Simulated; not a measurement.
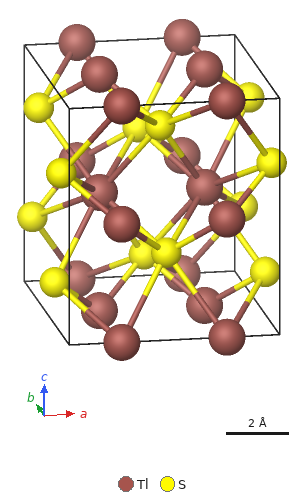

Starting frame of a dynamics run of a 16-atom cell of TlS (set up in I4/mcm). Style: ball-and-stick. Shown: the simulation cell, slightly off an axis. Bonds to atoms that aren't drawn are left out.

All numbers below come from DFT PBE, scalar-relativistic, plane waves, PAW.

Input file:
```yaml
crystal:
  lattice:
    - [0.0, 0.0, 6.9114952263]
    - [7.9136620342, 0.0, 0.0]
    - [0.0, 7.9136620342, 0.0]
  atoms:
    - { symbol: Tl, position: [0.25, 0.0, 0.5] }
    - { symbol: Tl, position: [0.75, 0.5, 0.0] }
    - { symbol: Tl, position: [0.25, 0.5, 0.0] }
    - { symbol: Tl, position: [0.75, 0.0, 0.5] }
    - { symbol: Tl, position: [0.25, 0.0, 0.0] }
    - { symbol: Tl, position: [0.75, 0.5, 0.5] }
    - { symbol: Tl, position: [0.75, 0.0, 0.0] }
    - { symbol: Tl, position: [0.25, 0.5, 0.5] }
    - { symbol: S, position: [0.0, 0.179, 0.679] }
    - { symbol: S, position: [0.5, 0.679, 0.179] }
    - { symbol: S, position: [0.0, 0.321, 0.179] }
    - { symbol: S, position: [0.5, 0.821, 0.679] }
    - { symbol: S, position: [0.5, 0.321, 0.821] }
    - { symbol: S, position: [0.0, 0.821, 0.321] }
    - { symbol: S, position: [0.5, 0.179, 0.321] }
    - { symbol: S, position: [0.0, 0.679, 0.821] }
basis:
  ecutwfc: 420
kpoints:
  mp_grid: { grid: [2, 2, 2], shift: [0.5, 0.5, 0.5] }
hamiltonian:
  xc: pbe
scf:
  occupations: { method: fermi_dirac, width: 0.1293 }
  lower_state_search: "off"
  convergence: { dr2_threshold: 1.0e-07 }
output:
  forces: true
  stress: true
md:
  timestep: 3.0
  n_steps: 35
  ensemble: nvt_langevin
  temperature: 1500.0
  initial_velocities: maxwell_boltzmann
  seed: 24955
  friction: 0.02
```

Launched with:
```bash
dft run input.yaml --threads 4 --pin off --max-ram 5120MiB --backend cpu --events-out ev --progress --plain --runs-dir out
```

**What does the trajectory do?**

The mean temperature in the second half is 1472 K (standard deviation 266 K). The potential energy is still drifting at the end, so the run hasn't reached equilibrium. The potential energy in the second half lies on average 89.7 meV per atom above the first frame. The mean pressure there is 2.1 GPa. In the second half of the run the atoms are, in the root-mean-square, this far from where they began (common drift taken out): S 0.40 Å, Tl 0.26 Å. The run lasts only 105 fs, too short to tell vibration from diffusion.

Along the run (each row but the first and the last is the mean over the interval that it begins):

| time (fs) | potential energy (meV/atom) | T (K) | p (GPa) |
| --- | --- | --- | --- |
| 0.0 | 0.0 | 1406 | 0.1 |
| 15.0 | 41.7 | 1375 | 0.8 |
| 30.0 | 56.6 | 1295 | 0.9 |
| 45.0 | 54.6 | 1440 | 1.3 |
| 60.0 | 65.8 | 1652 | 1.9 |
| 75.0 | 92.5 | 1684 | 2.2 |
| 90.0 | 118.8 | 1213 | 2.4 |
| 105.0 | 120.0 | 972 | 2.3 |

The paths of the atoms:

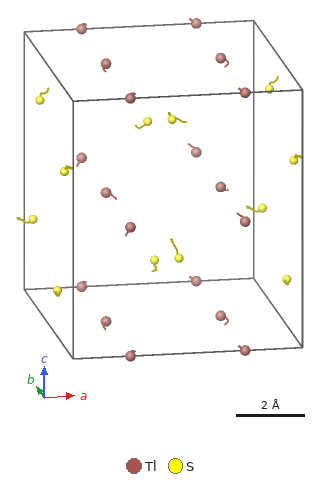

The PBE dynamics run behind this (16 atoms in its input) took 4.2 min on 4 threads (processor not recorded). The program was a development build.
